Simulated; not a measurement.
HfS: single-point calculation

System: HfS (2 atoms in the cell).
Method: DFT, PBE, plane waves, PAW, no spin polarisation.

The structure derives from a Materials Project entry.

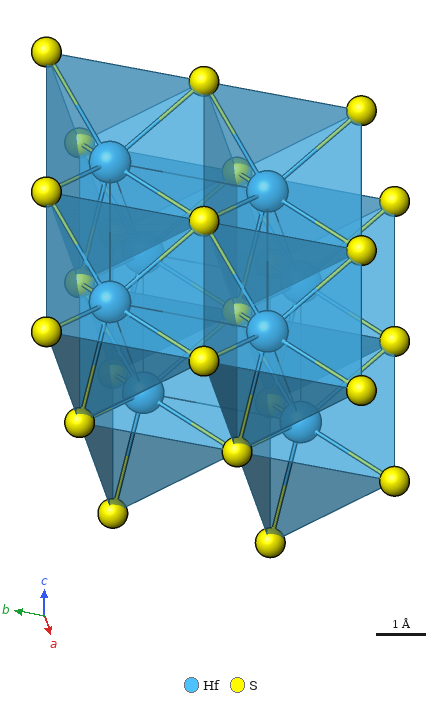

Fig. 1: The structure as given in the input (polyhedral view of the cell of the calculation, seen at an oblique angle; polyhedra are completed across the faces of the cell).

**Input file**
```yaml
crystal:
  lattice:
    - [3.3985585983, 0.0, 0.0]
    - [-1.6992792991, 2.9432380824, 0.0]
    - [0.0, 0.0, 3.4511814121]
  atoms:
    - { symbol: Hf, position: [0.0, 0.0, 0.0] }
    - { symbol: S, position: [0.6666666667, 0.3333333333, 0.5] }
basis:
  ecutwfc: 420
kpoints:
  mp_grid: { grid: [12, 12, 12] }
hamiltonian:
  xc: pbe
scf:
  occupations: { method: fermi_dirac, width: 0.15 }
  n_extra_bands: 1
output:
  forces: true
  eigenvalues: true
  stress: true
```

Hardware: 1 thread of Arm Neoverse V2, 24 GiB of memory available, shared host.

Command:
```bash
dft run input.yaml --threads 1 --pin off --max-ram 2560MiB --backend cpu --events-out ev --progress --plain --runs-dir out
```

**What the program printed**
```
scf.n_extra_bands = 1 over 16 filled bands (N_el = 32.0): the run solves 17 bands
Engine: dft, aarch64-unknown-linux-gnu
Pseudopotentials: kind: paw
Pseudopotential: Hf, paw, valence charge 26, recommended cutoff 420 eV (normal), Hf.paw
Pseudopotential: S, paw, valence charge 6, recommended cutoff 420 eV (normal), S.paw
Functional definition: PBE
  parameter kappa = 0.804
  parameter beta = 0.06672455060314922
  exchange = pbe_x(kappa = kappa, mu = beta*pi^2/3)
  correlation = pbe_c(beta = beta)
Crystal: 2 atoms, lattice volume = 34.521 Å³
Basis set: ecut = 420 eV, 671 PW (Γ), exchange–correlation on 48×48×48 points (8 copies of the dense FFT grid, shifted against one another)
Bands: 17, of which v1, the nominal top of the filled ones, is band 16 counted from 1 (15 counted from 0)
Symmetry: 12 space group operations
Space group: P-6m2 (ITA 187), of the structure as read, at distance tolerance 3.3e-5 Å
k-points: 133 of 1728 (time reversal used)
Non-local potential: Hf, projectors of the file, l = 0: 3, l = 1: 2, l = 2: 2, l = 3: 3
Non-local potential: S, projectors of the file, l = 0: 2, l = 1: 2, l = 2: 2
PAW form: soft (Blöchl's): semilocal exchange-correlation on the pseudo side does not see the compensation charge
PAW one-centre angular grid: Hf, 590 points (default); XC on 64 Gauss nodes
PAW one-centre angular grid: S, 110 points (default); XC on 64 Gauss nodes
Initial density: superposition of atomic densities (neutral atoms: chi_scale 0, normalization atom), corrected by the library's trained network
Initial wavefunctions: pseudopotential atomic-orbital guess
Functional: x = pbe(κ = 0.804, μ = 0.2195149727645171), c = pbe(β = 0.06672455060314922)
SCF iter   1: F=—  HF=-16626.423750 eV  |F-HF|=—  |Δ(HF+E_count)|=         —  Δρ=5.32e-3  dr2=1.17e-2  ethr=1.77e-3  ⟨swp⟩=4.9  Hψ=9147  notcnv=0
preconditioner: auto → none  [metal: Δε(μ)=0.001 eV  Ē_g=15.809 eV  σ=0.150 eV  W_gap=0.00  n_scr=8 (ndim 8)  ℏωp=34.6 eV  f_vac=0.000  D(μ)=0.22/eV (n_scr^D=0)  sad-step TF]
SCF iter   2: F=—  HF=-16626.422040 eV  |F-HF|=—  |Δ(HF+E_count)|=   1.71e-3  Δρ=3.34e-3  dr2=5.00e-3  ethr=3.65e-5  ⟨swp⟩=1.5  Hψ=3491  notcnv=0
SCF iter   3: F=—  HF=-16626.421640 eV  |F-HF|=—  |Δ(HF+E_count)|=   4.00e-4  Δρ=1.44e-3  dr2=1.16e-3  ethr=1.56e-5  ⟨swp⟩=2.0  Hψ=4294  notcnv=0
SCF iter   4: F=—  HF=-16626.420953 eV  |F-HF|=—  |Δ(HF+E_count)|=   6.87e-4  Δρ=2.78e-4  dr2=1.23e-5  ethr=3.61e-6  ⟨swp⟩=2.0  Hψ=4426  notcnv=0
SCF iter   5: F=—  HF=-16626.420991 eV  |F-HF|=—  |Δ(HF+E_count)|=   3.86e-5  Δρ=4.27e-5  dr2=7.50e-7  ethr=3.83e-8  ⟨swp⟩=2.0  Hψ=4409  notcnv=0
SCF iter   6: F=—  HF=-16626.420991 eV  |F-HF|=—  |Δ(HF+E_count)|=   1.09e-7  Δρ=1.73e-5  dr2=1.45e-7  ethr=3.13e-10  ⟨swp⟩=5.7  Hψ=11109  notcnv=0
SCF iter   7: F=-16626.420991 eV  HF=-16626.420991 eV  |F-HF|=3.33e-8  |Δ(HF+E_count)|=   2.97e-8  Δρ=6.92e-6  dr2=2.48e-8  ethr=3.13e-10  ⟨swp⟩=4.3  Hψ=9000  notcnv=0
SCF 1 converged in 7 iterations: F = -16626.420991 eV  dr2 = 2.48e-8
  greatest PAW one-centre occupation: 0.998 electrons in one spin orbital (limit 2), on the Hf atom at site 0 (counted from 0), in its partial waves of l = 3
SCF converged after 7 iterations
Free energy (F): -16626.420991 eV
Harris-Foulkes:  -16626.420991 eV  (|F-HF|=3.33e-8)
Internal energy: -16626.400859 eV  (E = F + TS)
E sigma→0 (E₀):  -16626.410925 eV
Entropy (-TS):   -0.020132 eV (-10.066 meV/atom)
Fermi energy:    18.342417 eV
--- Per-component energies (eV) ---
  E_band       = 30.886644
  E_kinetic    = 533.581066
  E_local      = -5702.935978  (includes V_loc(G=0)·N_el)
  E_nonlocal   = -1216.741616
  E_hartree    = 2676.227072
  E_xc         = -398.652417
  E_vxc        = -355.975053  (∫ρ·V_xc dr)
  E_paw        = -7526.968411  (= ΣΔE_a)
  E_vpaw       = 1420.506498  (= ΣTr[D̂ρ^β])
  E_aug_tail   = 0.000000  (compensation charges beyond the density's cutoff)
  E_ewald      = -4990.910575
  E_smearing   = -0.020132  (= −TS)
  E_closure    = 0.000000  (closes the sum)
  Σ components = -16626.420991   (vs F -16626.420991, Δ=0.00e0)
--- Forces (eV/Å), atoms counted from 1 ---
  atom   1  Hf    -0.00000000     0.00000000     0.00000000
  atom   2  S     -0.00000000     0.00000000     0.00000000
  max |Σ_I F_I| component: 6.01e-17 eV/Å
--- Stress (GPa, compression-positive) ---
        0.021433       0.000000       0.000000
        0.000000       0.021433       0.000000
        0.000000       0.000000       0.016751
  P = ⅓ Tr σ = 0.0199 GPa (0.199 kbar)
--- Band table (eV; the first three rows and the last of 133) ---
  k-point 0: bands = ["-44.2963", "-13.0548", "-12.8026", "-12.8026", "2.0878", "5.7277", "5.7294", "5.7294", "5.7316", "5.7316", "5.7709", "5.8104", "14.3593", "14.3593", "14.5130", "15.2739", "19.8360"]
  k-point 1: bands = ["-44.2958", "-13.0731", "-12.8012", "-12.8012", "2.1700", "5.7262", "5.7287", "5.7287", "5.7326", "5.7326", "5.7707", "5.8104", "13.6879", "14.3930", "14.3930", "16.0160", "20.0488"]
  k-point 2: bands = ["-44.2944", "-13.1224", "-12.7972", "-12.7972", "2.4039", "5.7226", "5.7262", "5.7262", "5.7361", "5.7361", "5.7699", "5.8105", "12.5465", "14.4843", "14.4843", "16.9924", "19.3433"]
  k-point 132: bands = ["-44.2708", "-13.2113", "-13.0325", "-13.0004", "3.8576", "5.7329", "5.7359", "5.7390", "5.7394", "5.7693", "5.7960", "5.8257", "11.1558", "11.8214", "13.2223", "18.0150", "20.7739"]
```

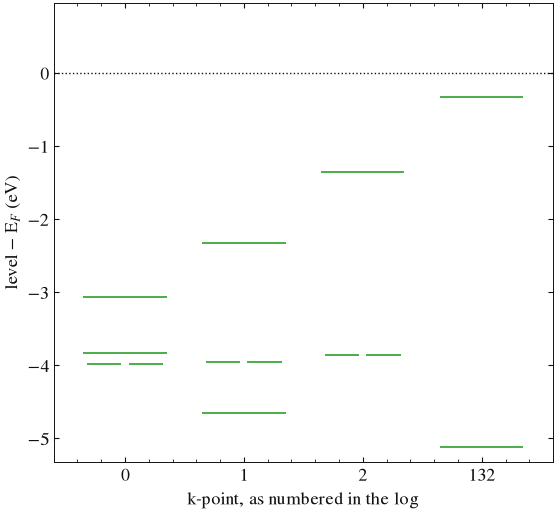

Fig. 2: Kohn–Sham levels near the Fermi level (dotted) at the few k-points that the log prints; levels within 0.02 eV of each other stand side by side. The system is metallic on the full mesh.

**Key numbers**

| quantity | value |
| --- | --- |
| outcome | converged |
| space group (tolerance 0.01 Å) | P-6m2 (187) |
| electrons treated | 32 |
| free energy | −16626.4210 eV |
| Fermi energy | 18.342 eV |
| gap on the k-point mesh | none (metallic) |
| pressure | 0.02 GPa |
| largest force (length of the vector) | under 0.001 eV/Å |
| wall time | 8.3 s |
| peak memory | 0.36 GiB |

**Remarks**

Settings chosen away from the usual ones: scf.n_extra_bands set to 1; scf.occupations.method set to fermi_dirac (from gaussian); scf.occupations.width set to 0.15 (from 0.1). Spin–orbit coupling is left out, which matters for Hf.
